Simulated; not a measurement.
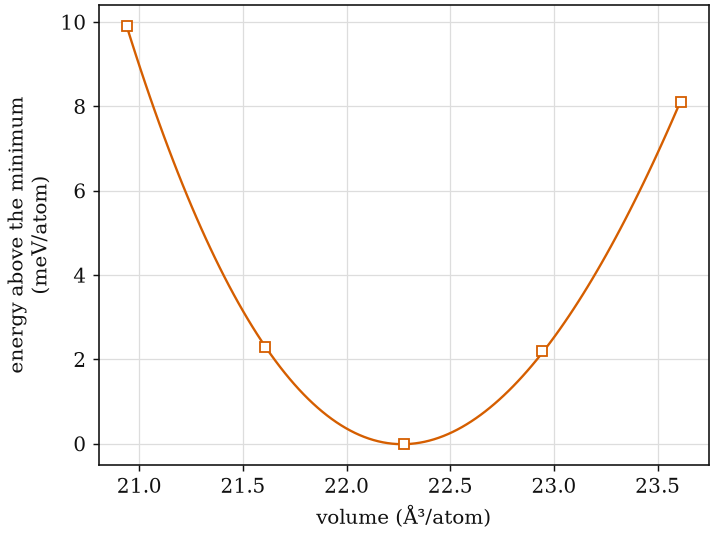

The figure shows the energy above the minimum against volume.

Method: third-order Birch-Murnaghan fit to density functional energies at scaled volumes of the given relaxed cell, shape and atoms relaxed at each volume (as far as symmetry leaves them free); energies count from the fitted minimum; plane waves with PAW datasets, Γ-centred k mesh. Level: r2SCAN, no spin polarisation.

Q: For which of these solids was it computed?
A. MgPd, Pm-3m (No. 221)
B. Rb₃AuO, Pm-3m (No. 221)
C. LiPb, Pm-3m (No. 221)

A: C, LiPb: energy above the minimum from 0.0 meV/atom to 9.9 meV/atom, V0 22.27 Å³/atom, B0 35.8 GPa. The others give: MgPd, energy above the minimum from 0.0 meV/atom to 20.3 meV/atom, V0 15.67 Å³/atom, B0 104 GPa; Rb₃AuO, energy above the minimum from 0.0 meV/atom to 8.1 meV/atom, V0 33.44 Å³/atom, B0 18.4 GPa.

For Rb₃AuO, limits of the calculation: a crossing between the sampled k points may be missed.

Timing: 15 of the runs behind this (inputs of 2 to 5 atoms) took 6.3 to 85 s of wall time each (median 8.8 s), on one thread of Arm Neoverse V2. The hosts were shared, so the times are rough. The program was a development build.
